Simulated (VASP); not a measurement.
System: rocksalt CdS, space group Fm-3m, 2 atoms in the primitive cell; cubic a = 5.506 Å. The share of exact exchange is varied in an unscreened hybrid of PBE base. Level of theory: VASP PAW PBE potentials, release 64 (Cd, S), no spin polarisation, no spin-orbit coupling, 4×4×4 k mesh, 520 eV cutoff, Fermi-Dirac smearing of 0.05 eV; code VASP 6.6.1.

At 25 % the lowest conduction levels at the points plotted lie 1.92 eV (X), 2.56 eV (Γ), 5.15 eV (W) and 5.18 eV (L) above the valence top at L.

How does each level move from 5 % to 50 %?

Answer. X rises by 3.24 eV, Γ rises by 3.30 eV, W rises by 3.39 eV and L rises by 3.09 eV. Straight lines have slopes of +0.72 at X, +0.74 at Γ, +0.75 at W and +0.69 at L (eV for each 10 % of exact exchange). The points bend away from straight lines by up to 0.03 eV, so these are means over the range. The lowest is the one at X, over the whole range, so among these points the gap stays indirect.

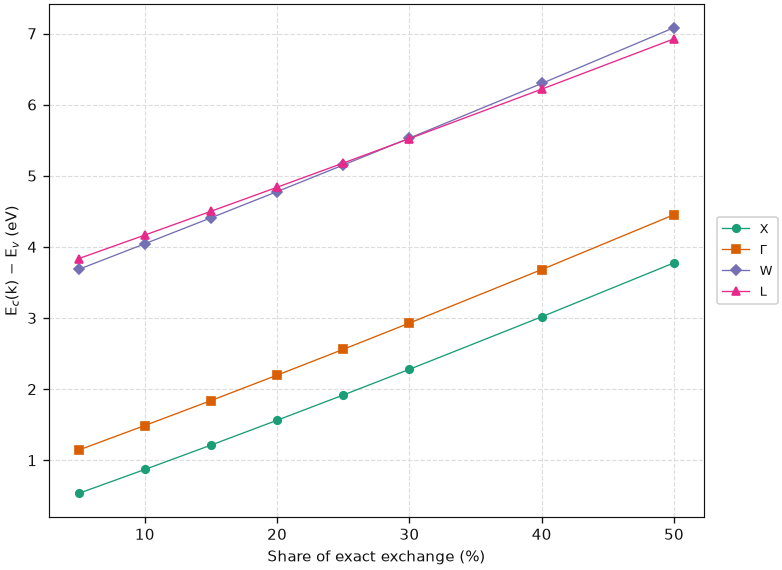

Lowest conduction level at each named k point, counted from the valence-band top at L.

| exact exchange | X (eV) | Γ (eV) | W (eV) | L (eV) |
| --- | --- | --- | --- | --- |
| 5 % | 0.54 | 1.15 | 3.69 | 3.84 |
| 10 % | 0.87 | 1.49 | 4.05 | 4.17 |
| 15 % | 1.21 | 1.84 | 4.41 | 4.50 |
| 20 % | 1.56 | 2.20 | 4.78 | 4.84 |
| 25 % | 1.92 | 2.56 | 5.15 | 5.18 |
| 30 % | 2.28 | 2.93 | 5.53 | 5.52 |
| 40 % | 3.02 | 3.68 | 6.30 | 6.22 |
| 50 % | 3.78 | 4.45 | 7.08 | 6.93 |

The k mesh is coarse, so the values aren't converged, least of all with exact exchange. The PAW data sets were made with another functional. The usual form of CdS is wurtzite or zincblende. So large a share of exact exchange usually overstates gaps.

Time and hardware: 8 timed runs behind this (inputs of 2 atoms) took 71 s to 1.9 min of wall time each (median 98 s), on one MPI rank of Intel Xeon Platinum 8559C (Emerald Rapids). Launch command: `mpirun -np 1 vasp_std > vasp.out`. The hosts were shared with other jobs, which can slow a run.
